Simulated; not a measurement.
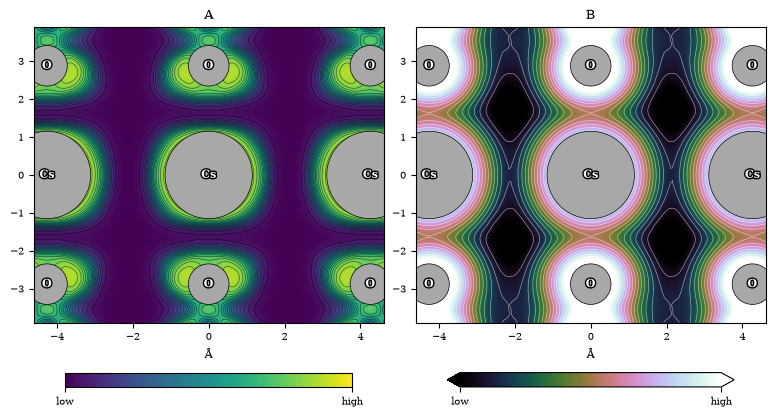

CsO2: 2 fields on the (010) plane of the conventional cell, with unlabelled colour scales. Grey discs cover the atomic cores.

Space group I4/mmm; changed on purpose from its base cell (volume × 0.88, shape and atoms relaxed); computed pressure about 3 GPa in this cell; computed without spin polarisation.

Method: DFT PBE, scalar-relativistic, plane waves, PAW.

**The panels show electron localisation function and valence pseudo-density in some order. Assign them.**

Panel A: electron localisation function. Panel B: valence pseudo-density. From the grid: Cs–O (2.88 Å): ρ is about 0.17 e/Å³ halfway, with its minimum of 0.12 e/Å³ about 1.6 Å from Cs; the ELF is about 0.20 at the midpoint and 0.05 at its lowest between the atoms: no shared electron pair shows on this line.

Cost: the PBE fixed-volume relaxation behind this (3 atoms in its input) took 55 s of wall time on one thread (processor not recorded). The program was a development build.
